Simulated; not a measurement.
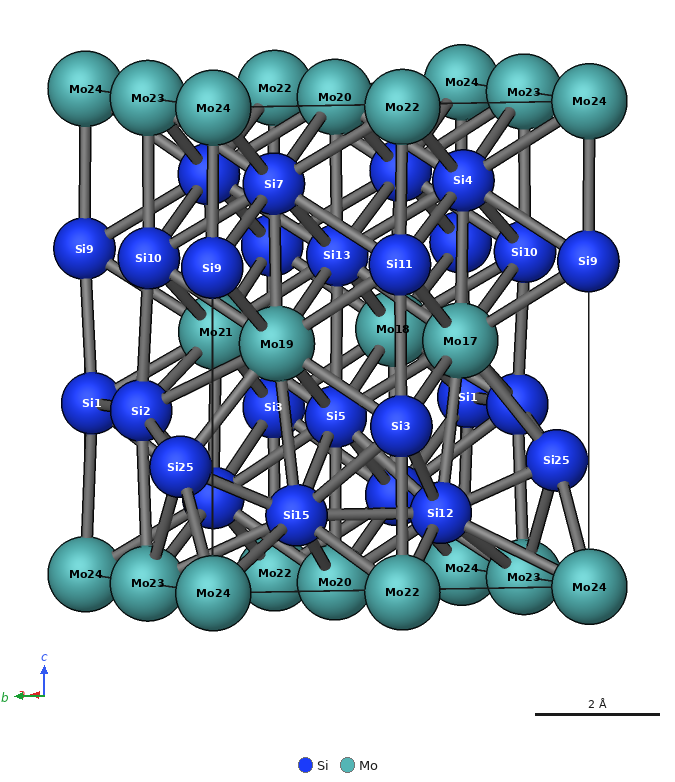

Figure 1. The structure as given in the input (ball-and-stick view of the cell of the calculation, seen at an oblique angle; atoms are numbered from 1 in the order of the input). An atom can appear more than once, as a periodic image. Near neighbours in the periodic cell (some may lie outside the picture): Si has 5 Mo at 2.42 to 2.83 Å and 5 Si at 2.15 to 2.64 Å; Mo has 11 Si at 2.57 to 2.83 Å; Mo has 10 Si at 2.42 to 2.69 Å; Si has 4 Mo at 2.57 Å and 4 Si at 2.15 Å.

# Run report: Mo₈Si₁₇, nudged elastic band (part 1 of 3)

Mo₈Si₁₇ (defect cell, 25 atoms in the cell), computed with DFT PBE, scalar-relativistic, plane waves, PAW, no spin polarisation.

The structure derives from an entry of the Crystallography Open Database. It belongs to a series of runs on one base structure; here: climbing-image band for the jump of Si by 2.27 A. Figures and captions count atoms from 1; the log counts them from 0 in places.

**The input**
```yaml
crystal:
  lattice:
    - [6.4336947404, 0.0, 0.0]
    - [0.0, 6.4336947404, 0.0]
    - [0.0, 0.0, 7.8730199992]
  atoms:
    - { symbol: Si, position: [-0.0584190327, 6.048e-07, 0.3537853047] }
    - { symbol: Si, position: [0.5584197276, -6.048e-07, 0.3537681391] }
    - { symbol: Si, position: [-0.0067491297, 0.5000042102, 0.3370001966] }
    - { symbol: Si, position: [0.250001678, 0.2480663856, 0.8297975552] }
    - { symbol: Si, position: [0.5067359546, 0.5000027166, 0.3370082932] }
    - { symbol: Si, position: [0.7499932878, 0.2450528511, 0.8302538004] }
    - { symbol: Si, position: [0.2499999047, 0.7519360712, 0.8297926813] }
    - { symbol: Si, position: [0.7500028888, 0.7549373508, 0.8302532436] }
    - { symbol: Si, position: [0.0019382275, 3.0871e-06, 0.6702029513] }
    - { symbol: Si, position: [0.49806476, -6.3883e-06, 0.6701938023] }
    - { symbol: Si, position: [0.0049327773, 0.4999937132, 0.6697442648] }
    - { symbol: Si, position: [0.2500025976, 0.3084081782, 0.1462119606] }
    - { symbol: Si, position: [0.4950508747, 0.4999959776, 0.6697393703] }
    - { symbol: Si, position: [0.7499989805, 0.2567400115, 0.1629960958] }
    - { symbol: Si, position: [0.2499994075, 0.6915916285, 0.1462018949] }
    - { symbol: Si, position: [0.7500022674, 0.7432563351, 0.1629952562] }
    - { symbol: Mo, position: [0.250000867, 0.2562551102, 0.5003164517] }
    - { symbol: Mo, position: [0.7499929247, 0.2645516711, 0.5049968088] }
    - { symbol: Mo, position: [0.2499862863, 0.7437423888, 0.5003092421] }
    - { symbol: Mo, position: [0.5145549369, 0.4999993539, -0.0049940199] }
    - { symbol: Mo, position: [0.7500000953, 0.7354494375, 0.505002411] }
    - { symbol: Mo, position: [-0.0145581351, 0.4999944019, -0.0049969908] }
    - { symbol: Mo, position: [0.5062556888, 1.5942e-06, -0.0003092421] }
    - { symbol: Mo, position: [-0.0062617055, 2.3099e-06, -0.0003126777] }
    - { symbol: Si, position: [0.2499932344, -3.0719e-06, 0.2500087138] }
basis:
  ecutwfc: 420
  xc_grid: 2
kpoints:
  mp_grid: { grid: [4, 4, 3], shift: [0.5, 0.5, 0.0] }
hamiltonian:
  xc: pbe
scf:
  occupations: { method: gaussian, width: 0.1 }
output:
  forces: true
neb:
  images: 5
  f_tol: 0.05
  max_iterations: 70
  order_check: false
  final_atoms:
    - { symbol: Si, position: [-6.048e-07, -0.0584190327, 0.3537853047] }
    - { symbol: Si, position: [0.4999957898, -0.0067491297, 0.3370001966] }
    - { symbol: Si, position: [6.048e-07, 0.5584197276, 0.3537681391] }
    - { symbol: Si, position: [0.2480639288, 0.2499999047, 0.8297926813] }
    - { symbol: Si, position: [0.4999972834, 0.5067359546, 0.3370082932] }
    - { symbol: Si, position: [0.7519336144, 0.250001678, 0.8297975552] }
    - { symbol: Si, position: [0.2450626492, 0.7500028888, 0.8302532436] }
    - { symbol: Si, position: [0.7549471489, 0.7499932878, 0.8302538004] }
    - { symbol: Si, position: [-3.0871e-06, 0.0019382275, 0.6702029513] }
    - { symbol: Si, position: [0.5000062868, 0.0049327773, 0.6697442648] }
    - { symbol: Si, position: [6.3883e-06, 0.49806476, 0.6701938023] }
    - { symbol: Si, position: [0.3084083715, 0.2499994075, 0.1462018949] }
    - { symbol: Si, position: [0.5000040224, 0.4950508747, 0.6697393703] }
    - { symbol: Si, position: [0.6915918218, 0.2500025976, 0.1462119606] }
    - { symbol: Si, position: [0.2567436649, 0.7500022674, 0.1629952562] }
    - { symbol: Si, position: [0.7432599885, 0.7499989805, 0.1629960958] }
    - { symbol: Mo, position: [0.2562576112, 0.2499862863, 0.5003092421] }
    - { symbol: Mo, position: [0.7437448898, 0.250000867, 0.5003164517] }
    - { symbol: Mo, position: [0.2645505625, 0.7500000953, 0.505002411] }
    - { symbol: Mo, position: [0.5000006461, 0.5145549369, -0.0049940199] }
    - { symbol: Mo, position: [0.7354483289, 0.7499929247, 0.5049968088] }
    - { symbol: Mo, position: [-1.5942e-06, 0.5062556888, -0.0003092421] }
    - { symbol: Mo, position: [0.5000055981, -0.0145581351, -0.0049969908] }
    - { symbol: Mo, position: [-2.3099e-06, -0.0062617055, -0.0003126777] }
    - { symbol: Si, position: [3.0719e-06, 0.2499932344, 0.2500087138] }
```

Launch command:
```bash
dft run input.yaml --threads 4 --pin off --max-ram 10240MiB --backend cpu --events-out ev --progress --plain --runs-dir out
```

**What the program printed**
```
Warning: neb: disabling space-group detection — the band's intermediate images generally break the endpoint symmetry, so no spatial operation reduces the k-mesh or symmetrises the density, except that a semilocal band can use its path's symmetry ahead of convergence; time reversal is kept, so that k and −k are solved as one point where they differ and the mesh holds both, and exact exchange and, on two spinor components, a DFT+U term hold to it where the run has them: on two components no moment then forms, and a state that bears one, which a typed moment (crystal.atoms[].spin; refused beside efield: under a hybrid functional) reaches, can lie lower, under hf by electronvolts; crystal.symmetry.detect: false (a key that needs symmetry detection or time reversal refuses this as the deck is read) with time_reversal: false beside it drops time reversal too
Engine: dft, x86_64-unknown-linux-gnu
Pseudopotentials: kind: paw
Pseudopotential: Si, paw, valence charge 4, recommended cutoff 420 eV (normal), Si.paw
Pseudopotential: Mo, paw, valence charge 14, recommended cutoff 420 eV (normal), Mo.paw
Functional definition: PBE
  parameter kappa = 0.804
  parameter beta = 0.06672455060314922
  exchange = pbe_x(kappa = kappa, mu = beta*pi^2/3)
  correlation = pbe_c(beta = beta)
parallel-image band execution: 4 concurrent image workers
NEB image 0
Crystal: 25 atoms, lattice volume = 325.883 Å³
Basis set: ecut = 420 eV, 6335 PW (Γ), exchange–correlation on 90×90×108 points (8 copies of the dense FFT grid, shifted against one another)
Bands: 115, of which v1, the nominal top of the filled ones, is band 90 counted from 1 (89 counted from 0)
Symmetry: 1 space group operations
k-points: 24 of 48 (time reversal used)
Non-local potential: Si, projectors of the file, l = 0: 2, l = 1: 2, l = 2: 2
Non-local potential: Mo, projectors of the file, l = 0: 3, l = 1: 2, l = 2: 2, l = 3: 1
PAW form: soft (Blöchl's): semilocal exchange-correlation on the pseudo side does not see the compensation charge
PAW one-centre angular grid: Si, 110 points (default); XC on 64 Gauss nodes
PAW one-centre angular grid: Mo, 590 points (default); XC on 64 Gauss nodes
Initial density: superposition of atomic densities (neutral atoms: chi_scale 0, normalization atom), corrected by the library's trained network
Initial wavefunctions: pseudopotential atomic-orbital guess
Functional: x = pbe(κ = 0.804, μ = 0.2195149727645171), c = pbe(β = 0.06672455060314922)
SCF iter   1: F=—  HF=-50462.249858 eV  |F-HF|=—  |Δ(HF+E_count)|=         —  Δρ=5.84e-3  dr2=1.09e-1  ethr=1.77e-3  ⟨swp⟩=7.2  Hψ=12065  notcnv=0
preconditioner: auto → Kerker (q_TF=auto, 2.471 Å⁻¹)  [metal: Δε(μ)=0.084 eV  Ē_g=7.313 eV  σ=0.100 eV  W_gap=0.43  n_scr=82 (ndim 8)  ℏωp=22.2 eV  f_vac=0.000  D(μ)=8.81/eV (n_scr^D=64)]
SCF iter   2: F=—  HF=-50462.242297 eV  |F-HF|=—  |Δ(HF+E_count)|=   7.56e-3  Δρ=3.29e-3  dr2=3.60e-2  ethr=6.08e-5  ⟨swp⟩=1.4  Hψ=3202  notcnv=0
SCF iter   3: F=—  HF=-50462.237096 eV  |F-HF|=—  |Δ(HF+E_count)|=   5.20e-3  Δρ=5.58e-4  dr2=1.79e-3  ethr=2.00e-5  ⟨swp⟩=2.3  Hψ=3448  notcnv=0
SCF iter   4: F=—  HF=-50462.236831 eV  |F-HF|=—  |Δ(HF+E_count)|=   2.65e-4  Δρ=2.12e-4  dr2=3.08e-4  ethr=9.94e-7  ⟨swp⟩=2.9  Hψ=3788  notcnv=0
SCF iter   5: F=—  HF=-50462.236784 eV  |F-HF|=—  |Δ(HF+E_count)|=   4.66e-5  Δρ=4.89e-5  dr2=1.85e-5  ethr=1.71e-7  ⟨swp⟩=2.0  Hψ=3172  notcnv=0
SCF iter   6: F=—  HF=-50462.236791 eV  |F-HF|=—  |Δ(HF+E_count)|=   7.27e-6  Δρ=8.75e-6  dr2=6.37e-7  ethr=1.03e-8  ⟨swp⟩=2.1  Hψ=3519  notcnv=0
SCF iter   7: F=-50462.236791 eV  HF=-50462.236791 eV  |F-HF|=1.09e-8  |Δ(HF+E_count)|=   5.53e-8  Δρ=1.38e-6  dr2=1.39e-8  ethr=5.56e-11  ⟨swp⟩=4.0  Hψ=8597  notcnv=0
SCF 1 converged in 7 iterations: F = -50462.236791 eV  dr2 = 1.39e-8
  greatest PAW one-centre occupation: 0.998 electrons in one spin orbital (limit 2), on the Mo atom at site 19 (counted from 0), in its partial waves of l = 0
NSCF: frozen V_eff on 24 k-points
NEB image 6
SCF iter   1: F=—  HF=-50462.249917 eV  |F-HF|=—  |Δ(HF+E_count)|=         —  Δρ=5.85e-3  dr2=1.09e-1  ethr=1.77e-3  ⟨swp⟩=7.1  Hψ=12137  notcnv=0
preconditioner: auto → Kerker (q_TF=auto, 2.471 Å⁻¹)  [metal: Δε(μ)=0.084 eV  Ē_g=7.313 eV  σ=0.100 eV  W_gap=0.43  n_scr=82 (ndim 8)  ℏωp=22.2 eV  f_vac=0.000  D(μ)=8.82/eV (n_scr^D=64)]
SCF iter   2: F=—  HF=-50462.242300 eV  |F-HF|=—  |Δ(HF+E_count)|=   7.62e-3  Δρ=3.29e-3  dr2=3.59e-2  ethr=6.08e-5  ⟨swp⟩=1.4  Hψ=3201  notcnv=0
SCF iter   3: F=—  HF=-50462.237094 eV  |F-HF|=—  |Δ(HF+E_count)|=   5.21e-3  Δρ=5.57e-4  dr2=1.79e-3  ethr=2.00e-5  ⟨swp⟩=2.3  Hψ=3440  notcnv=0
SCF iter   4: F=—  HF=-50462.236825 eV  |F-HF|=—  |Δ(HF+E_count)|=   2.69e-4  Δρ=2.11e-4  dr2=3.07e-4  ethr=9.93e-7  ⟨swp⟩=2.9  Hψ=3771  notcnv=0
SCF iter   5: F=—  HF=-50462.236776 eV  |F-HF|=—  |Δ(HF+E_count)|=   4.90e-5  Δρ=4.89e-5  dr2=1.85e-5  ethr=1.71e-7  ⟨swp⟩=2.0  Hψ=3172  notcnv=0
SCF iter   6: F=—  HF=-50462.236791 eV  |F-HF|=—  |Δ(HF+E_count)|=   1.55e-5  Δρ=8.78e-6  dr2=6.41e-7  ethr=1.03e-8  ⟨swp⟩=2.0  Hψ=3526  notcnv=0
SCF iter   7: F=-50462.236791 eV  HF=-50462.236791 eV  |F-HF|=1.15e-8  |Δ(HF+E_count)|=   5.63e-8  Δρ=1.39e-6  dr2=1.46e-8  ethr=5.56e-11  ⟨swp⟩=4.0  Hψ=8597  notcnv=0
SCF 2 converged in 7 iterations: F = -50462.236791 eV  dr2 = 1.46e-8
[... from here on the iterations of each SCF are left out, up to the last one ...]
NSCF: frozen V_eff on 24 k-points
NEB end point (image 0): max|allowed force component| = 1.468e-2 eV/Å (the criterion of neb.relax_end_points is 1.000e-2)
NEB end point (image 6): max|allowed force component| = 1.468e-2 eV/Å (the criterion of neb.relax_end_points is 1.000e-2)
NEB image 1
preconditioner: auto → Kerker (q_TF=auto, 2.471 Å⁻¹)  [metal: Δε(μ)=0.014 eV  Ē_g=7.312 eV  σ=0.100 eV  W_gap=0.08  n_scr=82 (ndim 8)  ℏωp=22.2 eV  f_vac=0.000  D(μ)=11.53/eV (n_scr^D=90)]
SCF 3 converged in 7 iterations: F = -50459.945723 eV  dr2 = 1.25e-8
NEB image 2
preconditioner: auto → Kerker (q_TF=auto, 2.471 Å⁻¹)  [metal: Δε(μ)=0.034 eV  Ē_g=7.307 eV  σ=0.100 eV  W_gap=0.19  n_scr=82 (ndim 8)  ℏωp=22.2 eV  f_vac=0.000  D(μ)=10.87/eV (n_scr^D=82)]
SCF 4 converged in 7 iterations: F = -50454.141218 eV  dr2 = 6.90e-9
NEB image 3
preconditioner: auto → Kerker (q_TF=auto, 2.471 Å⁻¹)  [metal: Δε(μ)=0.035 eV  Ē_g=7.301 eV  σ=0.100 eV  W_gap=0.19  n_scr=82 (ndim 8)  ℏωp=22.2 eV  f_vac=0.000  D(μ)=9.69/eV (n_scr^D=64)]
SCF 5 converged in 7 iterations: F = -50450.687292 eV  dr2 = 5.26e-9
NEB image 4
SCF 6 converged in 7 iterations: F = -50454.141139 eV  dr2 = 6.87e-9
NEB image 5
SCF 7 converged in 7 iterations: F = -50459.945667 eV  dr2 = 1.25e-8
NEB iter   1: max|band force component| = 1.595e1 eV/Å  barrier→ = 11.5495 eV  barrier← = 11.5495 eV  Δτ_max = 0.2000 Å  (49 SCF iters)
NEB image 1
Initial density: handed on by an earlier stage of this run
Initial wavefunctions: those handed on with the density
preconditioner: auto → Kerker (q_TF=auto, 2.471 Å⁻¹)  [metal: Δε(μ)=0.016 eV  Ē_g=7.299 eV  σ=0.100 eV  W_gap=0.09  n_scr=82 (ndim 8)  ℏωp=22.2 eV  f_vac=0.000  D(μ)=10.04/eV (n_scr^D=80)]
SCF 8 converged in 7 iterations: F = -50461.726595 eV  dr2 = 8.85e-9
NEB image 2
preconditioner: auto → Kerker (q_TF=auto, 2.471 Å⁻¹)  [metal: Δε(μ)=0.006 eV  Ē_g=7.285 eV  σ=0.100 eV  W_gap=0.03  n_scr=82 (ndim 8)  ℏωp=22.2 eV  f_vac=0.000  D(μ)=10.37/eV (n_scr^D=82)]
SCF 9 converged in 7 iterations: F = -50459.663880 eV  dr2 = 1.48e-8
NEB image 3
preconditioner: auto → Kerker (q_TF=auto, 2.471 Å⁻¹)  [metal: Δε(μ)=0.013 eV  Ē_g=7.281 eV  σ=0.100 eV  W_gap=0.07  n_scr=82 (ndim 8)  ℏωp=22.2 eV  f_vac=0.000  D(μ)=11.53/eV (n_scr^D=90)]
SCF 10 converged in 7 iterations: F = -50458.079055 eV  dr2 = 1.16e-8
NEB image 4
SCF 11 converged in 7 iterations: F = -50459.663608 eV  dr2 = 1.48e-8
NEB image 5
SCF 12 converged in 7 iterations: F = -50461.726518 eV  dr2 = 8.86e-9
NEB iter   2: max|band force component| = 5.347e0 eV/Å  barrier→ = 4.1577 eV  barrier← = 4.1577 eV  Δτ_max = 0.1051 Å  (35 SCF iters)
[... from here on the SCF iterations and repeated set-up lines of each step are left out, up to the last step ...]
NEB image 1
SCF 13 converged in 6 iterations: F = -50461.797730 eV  dr2 = 1.60e-8
NEB image 2
SCF 14 converged in 6 iterations: F = -50460.422703 eV  dr2 = 6.67e-8
NEB image 3
SCF 15 converged in 7 iterations: F = -50459.407359 eV  dr2 = 3.21e-9
NEB image 4
SCF 16 converged in 6 iterations: F = -50460.422569 eV  dr2 = 6.62e-8
NEB image 5
SCF 17 converged in 6 iterations: F = -50461.797664 eV  dr2 = 1.59e-8
NEB iter   3: max|band force component| = 2.093e0 eV/Å  barrier→ = 2.8294 eV  barrier← = 2.8294 eV  Δτ_max = 0.0656 Å  (31 SCF iters)
NEB image 1
SCF 18 converged in 6 iterations: F = -50461.789375 eV  dr2 = 2.00e-9
NEB image 2
SCF 19 converged in 6 iterations: F = -50460.558750 eV  dr2 = 2.26e-8
NEB image 3
SCF 20 converged in 6 iterations: F = -50459.694660 eV  dr2 = 4.60e-8
NEB image 4
SCF 21 converged in 6 iterations: F = -50460.558650 eV  dr2 = 2.26e-8
NEB image 5
SCF 22 converged in 6 iterations: F = -50461.789317 eV  dr2 = 1.99e-9
NEB iter   4: max|band force component| = 4.534e-1 eV/Å  barrier→ = 2.5421 eV  barrier← = 2.5421 eV  CI = image 3  Δτ_max = 0.0263 Å  (30 SCF iters)
NEB image 1
SCF 23 converged in 6 iterations: F = -50461.784451 eV  dr2 = 5.13e-10
NEB image 2
SCF 24 converged in 6 iterations: F = -50460.565916 eV  dr2 = 4.24e-9
NEB image 3
SCF 25 converged in 6 iterations: F = -50459.723327 eV  dr2 = 7.08e-9
NEB image 4
SCF 26 converged in 6 iterations: F = -50460.565877 eV  dr2 = 4.25e-9
NEB image 5
SCF 27 converged in 6 iterations: F = -50461.784412 eV  dr2 = 5.21e-10
NEB iter   5: max|band force component| = 1.110e-1 eV/Å  barrier→ = 2.5135 eV  barrier← = 2.5135 eV  CI = image 3  Δτ_max = 0.0046 Å  (30 SCF iters)
NEB image 1
preconditioner: auto → Kerker (q_TF=auto, 2.471 Å⁻¹)  [metal: Δε(μ)=0.061 eV  Ē_g=7.292 eV  σ=0.100 eV  W_gap=0.31  n_scr=82 (ndim 8)  ℏωp=22.2 eV  f_vac=0.000  D(μ)=9.04/eV (n_scr^D=64)]
SCF 28 converged in 6 iterations: F = -50461.783544 eV  dr2 = 1.03e-10
```

Cost: a run of the PBE path search behind this (25 atoms in its input) took 14 min of wall time on 4 threads of AMD EPYC 7B13 (Zen 3), with a peak memory of 4 GiB. The host was shared, so the time is rough. The program was a development build.
